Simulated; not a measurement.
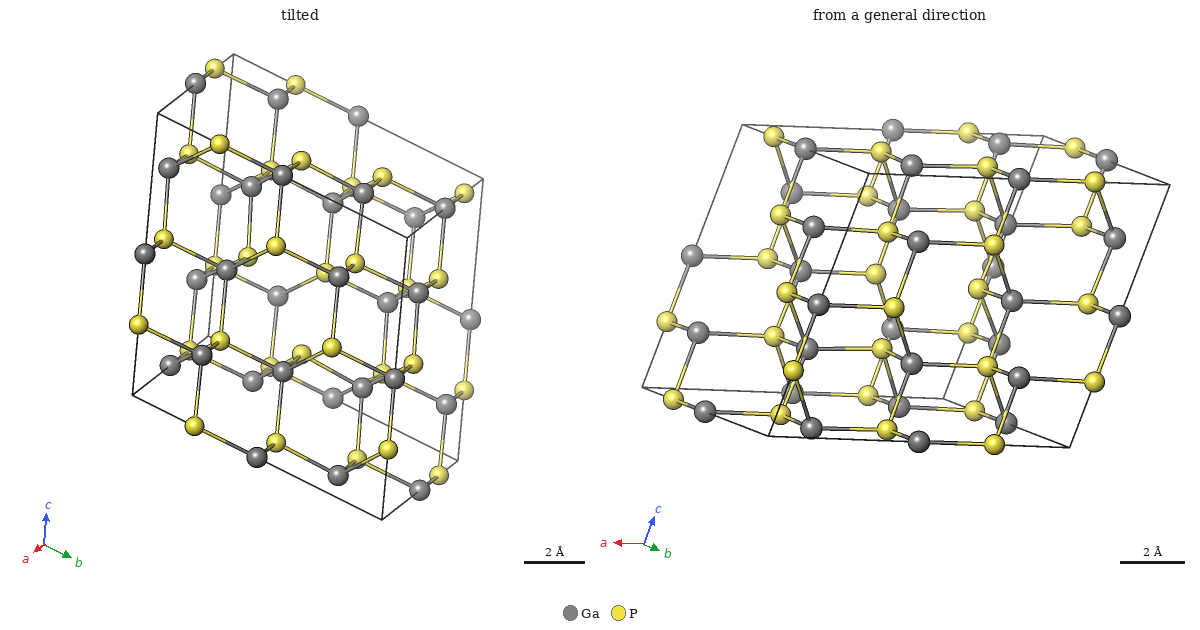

A ball-and-stick rendering, viewed slightly off an axis and from a general direction. The supercell is outlined; an atom on or near a face, edge or corner is repeated at each equivalent position. The host is GaP, in a cell of 32 sites, and the cell carries a charge of -1.

Name the defect and give its surroundings.

Answer. A gallium vacancy. Around the empty site lie four P at about 2.3 Å.

Method used: DFT PBE, scalar-relativistic, plane waves, PAW. It ran with 420 eV cutoff, k-point mesh 2×2×2, Gaussian smearing of 0.02 eV, collinear spins.

Is there a net spin in the supercell?

Answer. Yes, a net moment of 2.0 μB per cell in this solution, though bands are partly filled on the k-mesh, so it needn't be a moment of the defect.

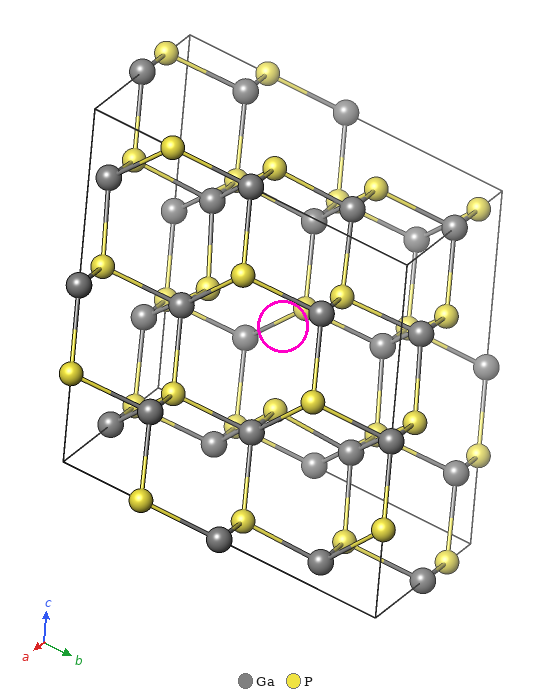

The same cell with a ring at the defect's site.

The atoms were relaxed in the host's cell with DFT PBE, scalar-relativistic, plane waves, PAW.

Cost: the PBE relaxation behind this (31 atoms in its input) needed 1.8 min (wall time) on 8 threads of Arm Neoverse V2, with a peak memory of 4 GiB. The machine was shared, so the time is rough. The program was a development build.
